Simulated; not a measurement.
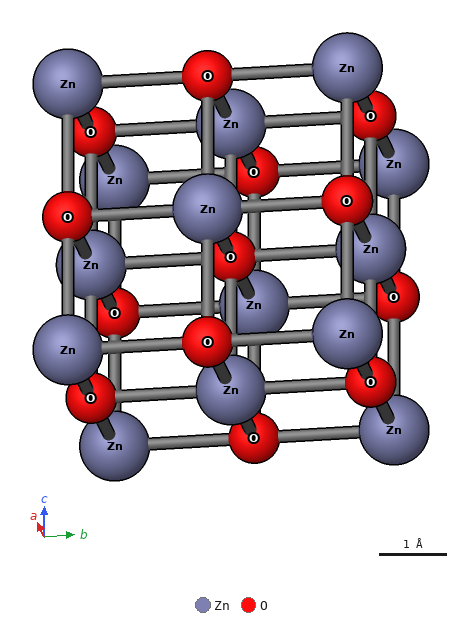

Fig. 1: The structure (ball-and-stick view of the cell 4 times as large as that of the calculation, set on its symmetry axes, seen at an oblique angle). Near neighbours in the crystal (not all of them lie inside the picture): Zn has 6 O at 2.13 Å; O has 6 Zn at 2.13 Å.

## Single-point calculation, with input and output: ZnO

- system: ZnO (2 atoms in the cell)
- method: DFT PBEsol, scalar-relativistic, plane waves, PAW, no spin polarisation

The structure derives from a Materials Project entry. It belongs to a series of runs on one base structure; here: a random strain, with a shift of the atoms where the space group lets them move.

## What the program printed
```
Engine: dft, x86_64-unknown-linux-gnu
Pseudopotentials: kind: paw
Pseudopotential: Zn, paw, valence charge 12, recommended cutoff 420 eV (normal), Zn.paw
Pseudopotential: O, paw, valence charge 6, recommended cutoff 420 eV (normal), O.paw
Functional definition: PBEsol
  exchange = pbesol_x
  correlation = pbesol_c
Crystal: 2 atoms, lattice volume = 19.447 Å³
Basis set: ecut = 420 eV, 339 PW (Γ), exchange–correlation on 48×48×48 points (8 copies of the dense FFT grid, shifted against one another)
Bands: 13, of which v1, the nominal top of the filled ones, is band 9 counted from 1 (8 counted from 0)
Symmetry: 48 space group operations
Space group: Fm-3m (ITA 225), of the structure as read, at distance tolerance 2.7e-5 Å
k-points: 104 of 2744
Non-local potential: Zn, projectors of the file, l = 0: 2, l = 1: 2, l = 2: 3, l = 3: 1
Non-local potential: O, projectors of the file, l = 0: 2, l = 1: 2, l = 2: 1
PAW form: soft (Blöchl's): semilocal exchange-correlation on the pseudo side does not see the compensation charge
PAW frozen core: Zn, regenerated for the run's functional, and the local potential with it (the file was generated under x = pbe(κ = 0.804, μ = 0.2195149727645171), c = pbe(β = 0.06672455060314922))
PAW frozen core: O, regenerated for the run's functional, and the local potential with it (the file was generated under x = pbe(κ = 0.804, μ = 0.2195149727645171), c = pbe(β = 0.06672455060314922))
PAW one-centre angular grid: Zn, 590 points (default); XC on 64 Gauss nodes
PAW one-centre angular grid: O, 110 points (default); XC on 64 Gauss nodes
Initial density: superposition of atomic densities (neutral atoms: chi_scale 0, normalization atom), corrected by the library's trained network
Initial wavefunctions: pseudopotential atomic-orbital guess
Functional: x = pbesol(κ = 0.804, μ = 0.12345679012345678), c = pbesol(β = 0.046)
SCF iter   1: F=—  HF=-3841.917127 eV  |F-HF|=—  |Δ(HF+E_count)|=         —  Δρ=1.66e-2  dr2=4.31e-2  ethr=1.77e-3  ⟨swp⟩=5.2  Hψ=7154  notcnv=0
preconditioner: auto → none  [insulator: Δε(μ)=0.747 eV  Ē_g=15.882 eV  σ=0.050 eV  W_gap=1.00  n_scr=8 (ndim 8)  ℏωp=35.7 eV  f_vac=0.000  D(μ)=0.00/eV (n_scr^D=0)  ε∞_Penn≈6.1]
SCF iter   2: F=—  HF=-3841.906901 eV  |F-HF|=—  |Δ(HF+E_count)|=   1.02e-2  Δρ=5.54e-3  dr2=6.15e-3  ethr=2.39e-4  ⟨swp⟩=2.0  Hψ=2582  notcnv=0
SCF iter   3: F=—  HF=-3841.905560 eV  |F-HF|=—  |Δ(HF+E_count)|=   1.34e-3  Δρ=2.42e-3  dr2=4.90e-4  ethr=3.41e-5  ⟨swp⟩=2.7  Hψ=2556  notcnv=0
SCF iter   4: F=—  HF=-3841.905285 eV  |F-HF|=—  |Δ(HF+E_count)|=   2.75e-4  Δρ=6.03e-4  dr2=2.96e-5  ethr=2.72e-6  ⟨swp⟩=2.0  Hψ=2154  notcnv=0
SCF iter   5: F=—  HF=-3841.905282 eV  |F-HF|=—  |Δ(HF+E_count)|=   2.76e-6  Δρ=8.19e-5  dr2=6.33e-7  ethr=1.64e-7  ⟨swp⟩=2.2  Hψ=2313  notcnv=0
SCF iter   6: F=-3841.905282 eV  HF=-3841.905282 eV  |F-HF|=1.58e-8  |Δ(HF+E_count)|=   4.72e-8  Δρ=1.11e-5  dr2=1.85e-8  ethr=5.56e-10  ⟨swp⟩=8.6  Hψ=9463  notcnv=0
SCF 1 converged in 6 iterations: F = -3841.905282 eV  dr2 = 1.85e-8
  greatest PAW one-centre occupation: 0.993 electrons in one spin orbital (limit 2), on the Zn atom at site 0 (counted from 0), in its partial waves of l = 2
```

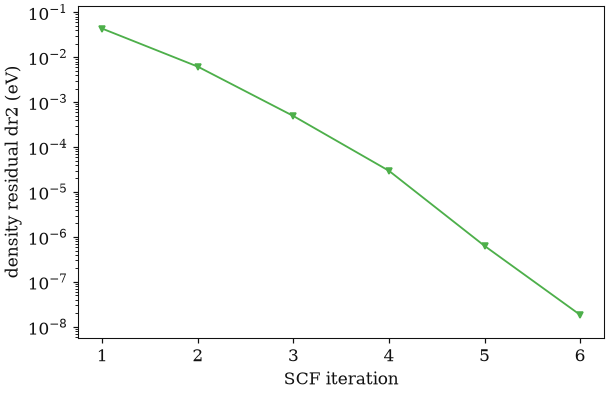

Fig. 2: Convergence of the self-consistent field: density residual dr2 against the SCF iteration. The residual falls at every step.

```
SCF converged after 6 iterations
Free energy (F): -3841.905282 eV
Harris-Foulkes:  -3841.905282 eV  (|F-HF|=1.58e-8)
Internal energy: -3841.905282 eV  (E = F + TS)
E sigma→0 (E₀):  -3841.905282 eV
Fermi energy:    10.466644 eV
--- Per-component energies (eV) ---
  E_band       = 80.128504
  E_kinetic    = 306.121279
  E_local      = -1702.744855  (includes V_loc(G=0)·N_el)
  E_nonlocal   = 671.002141
  E_hartree    = 696.653991
  E_xc         = -207.706830
  E_vxc        = -145.121048  (∫ρ·V_xc dr)
  E_paw        = -1949.465132  (= ΣΔE_a)
  E_vpaw       = -442.437925  (= ΣTr[D̂ρ^β])
  E_aug_tail   = 0.001889  (compensation charges beyond the density's cutoff)
  E_ewald      = -1656.600406
  E_core_change = 0.832643  (= ΣΔE_core)
  E_smearing   = -0.000000  (= −TS)
  E_closure    = -0.000000  (closes the sum)
  Σ components = -3841.905282   (vs F -3841.905282, Δ=0.00e0)
--- Forces (eV/Å), atoms counted from 1 ---
  atom   1  Zn    -0.00000000     0.00000000    -0.00000000
  atom   2  O      0.00000000    -0.00000000     0.00000000
  max |Σ_I F_I| component: 1.12e-29 eV/Å
--- Stress (GPa, compression-positive) ---
       -0.499212      -0.000000       0.000000
       -0.000000      -0.499212       0.000000
       -0.000000      -0.000000      -0.499212
  P = ⅓ Tr σ = -0.4992 GPa (-4.992 kbar)
--- Band table (eV; the first three rows and the last of 104) ---
  k-point 0: bands = ["-8.5768", "5.1243", "5.1243", "5.1243", "5.3434", "5.3434", "8.6166", "8.6166", "8.6166", "10.8950", "27.8316", "27.8316", "27.8316"]
  k-point 1: bands = ["-8.5182", "5.0846", "5.1251", "5.1251", "5.2836", "5.2836", "8.1090", "8.7035", "8.7035", "11.4484", "25.8082", "27.4817", "27.4817"]
  k-point 2: bands = ["-8.3491", "4.9205", "5.0142", "5.0142", "5.2490", "5.2490", "7.2668", "8.9334", "8.9334", "12.4739", "23.7952", "26.5173", "26.5173"]
  k-point 103: bands = ["-6.9410", "4.3268", "4.3712", "4.4142", "5.6767", "5.8931", "6.3854", "6.7104", "7.8491", "16.6907", "20.4328", "20.4471", "22.2598"]
```

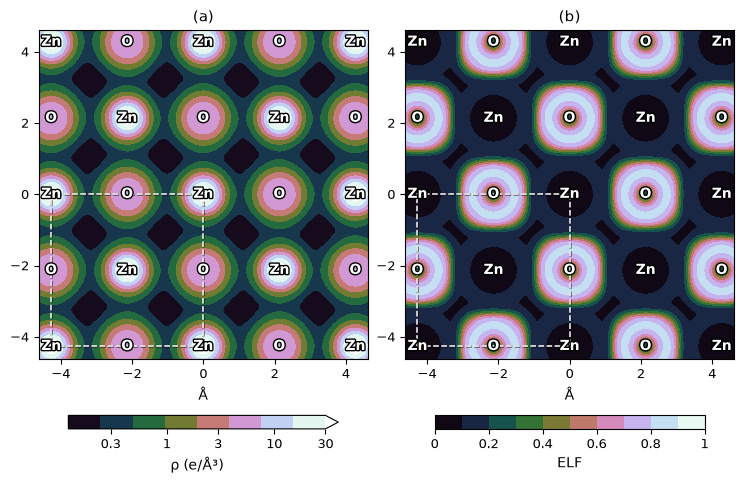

Fig. 3: (a) valence charge density (pseudo); (b) ELF on the (010) plane of the conventional cell. The plane passes through Zn and O nuclei. Zn–O (2.13 Å): ρ is about 0.42 e/Å³ halfway; the ELF is about 0.20 at the midpoint. Away from the nuclei the density in this plane falls to 0.12 e/Å³ at its lowest. The fields are those of the smooth PAW valence density.

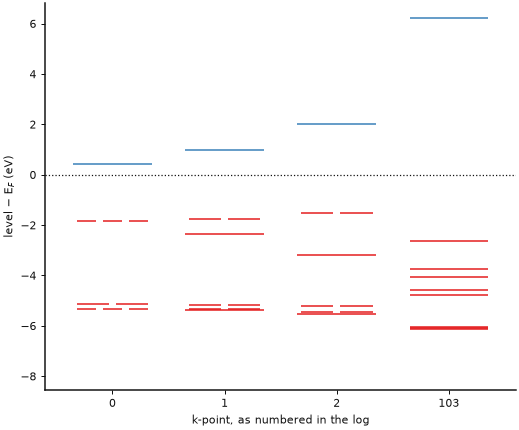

Fig. 4: Kohn–Sham levels near the Fermi level (dotted) at the few k-points that the log prints; levels within 0.02 eV of each other stand side by side. Among these points the highest filled and lowest empty levels are 1.96 eV apart; the gap on the full mesh, 0.86 eV, has an edge at a point that isn't printed.

The run was set up as follows.

## Input
```yaml
crystal:
  lattice:
    - [0.0, 2.1343838173, 2.1343838173]
    - [2.1343838173, 0.0, 2.1343838173]
    - [2.1343838173, 2.1343838173, 0.0]
  atoms:
    - { symbol: Zn, position: [0.0, 0.0, 0.0] }
    - { symbol: O, position: [0.5, 0.5, 0.5] }
basis:
  ecutwfc: 420
kpoints:
  mp_grid: { grid: [14, 14, 14] }
hamiltonian:
  xc: pbesol
scf:
  occupations: { method: gaussian, width: 0.05 }
output:
  forces: true
  stress: true
  eigenvalues: true
  write_density: true
  write_potential: true
  elf: true
  volumetric_format: npy
```

Run as:
```bash
dft run input.yaml --threads 1 --pin off --max-ram 1331MiB --backend cpu --events-out ev --progress --plain --runs-dir out
```

## Summary

| quantity | value |
| --- | --- |
| outcome | converged |
| space group (tolerance 0.01 Å) | Fm-3m (225) |
| electrons treated | 18 |
| free energy | −3841.9053 eV |
| Fermi energy | 10.467 eV |
| gap on the k-point mesh | 0.86 eV |
| pressure | −0.50 GPa |
| largest force (length of the vector) | under 0.001 eV/Å |
| hardware | 1 thread of an x86-64 CPU, shared host |
| wall time | 4.9 s |
| peak memory | 0.33 GiB |
